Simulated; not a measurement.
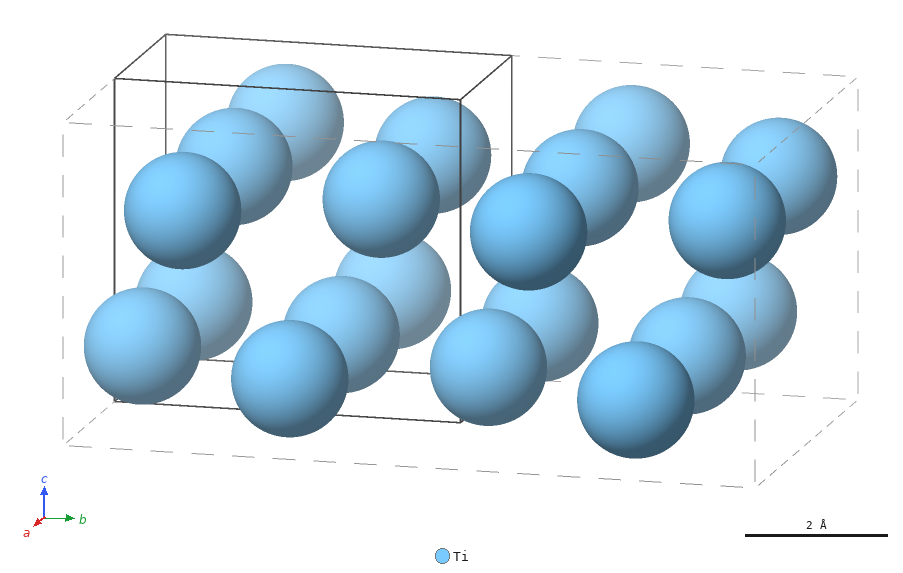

The crystal in a spheres-only representation, seen slightly off an axis. The conventional unit cell (solid box) is repeated to 2×2×1 cells.

Notes on the structure:

The element is titanium. The space group is Cmcm (No. 63); the lattice is base-centred orthorhombic. The cell holds four atoms. Ti is linked to twelve Ti in an anticuboctahedral arrangement at about 2.8 to 2.9 Å.

Provenance: a structure as deposited in the Crystallography Open Database. The cell was then strained or its atoms displaced on purpose. A calculation with the program used it as input.

At this level of theory the cell isn't at rest (compressed, at 5 GPa), so its distances can differ from those at equilibrium, the more so the softer the solid.

Run time: the PBE single point behind this (2 atoms in its input) needed 3.6 s on one thread (processor not recorded). The program was a development build.
